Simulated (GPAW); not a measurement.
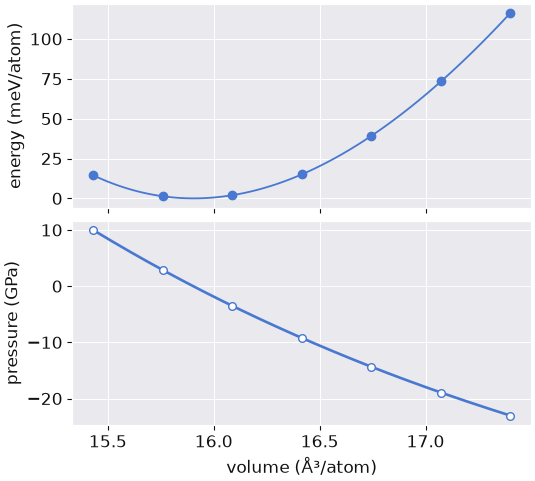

Figure. Energy and pressure against volume for W, space group Pm-3n (No. 223).

A third-order Birch–Murnaghan fit gives V0 = 15.90 Å³/atom, B0 = 311 GPa and B′ = 4.3. The energy is 14 meV/atom at volume 15.43 Å³/atom and 116 meV/atom at 17.40 Å³/atom; the lowest computed point is at volume 15.76 Å³/atom (1 meV/atom), and no other minimum shows. The pressure falls from 9.98 GPa at volume 15.43 Å³/atom to −23.04 GPa at 17.40 Å³/atom, and changes sign near 15.91 Å³/atom.

Computed with GPAW 26.7.0: PAW DFT in plane waves, on a grid or in atomic orbitals, no spin polarisation; energies at scaled volumes of the given cell, shape and fractions fixed, counted from the fit's minimum, third-order Birch-Murnaghan fit. Level: BLYP with D3(BJ).

```tsv
setting	value
k mesh	4×4×4
occupations	Fermi–Dirac
smearing width	0.05 eV
potentials	PAW data sets made by gpaw setup for the functional
wave cutoff	600 eV
program settings	basis pw
```

Starting cell:
```
CELL_PARAMETERS angstrom
5.08300 0.00000 0.00000
0.00000 5.08300 0.00000
0.00000 0.00000 5.08300
ATOMIC_POSITIONS crystal
W 0.50000 0.25000 0.00000
W 0.50000 0.75000 0.00000
W 0.25000 0.00000 0.50000
W 0.75000 0.00000 0.50000
W 0.00000 0.50000 0.25000
W 0.00000 0.50000 0.75000
W 0.50000 0.50000 0.50000
W 0.00000 0.00000 0.00000
```

Run time: the BLYP+D3(BJ) equation of state behind this (8 atoms in its input) took 11 min of wall time on one thread of Arm Neoverse V2. The host was shared, so the time is rough.
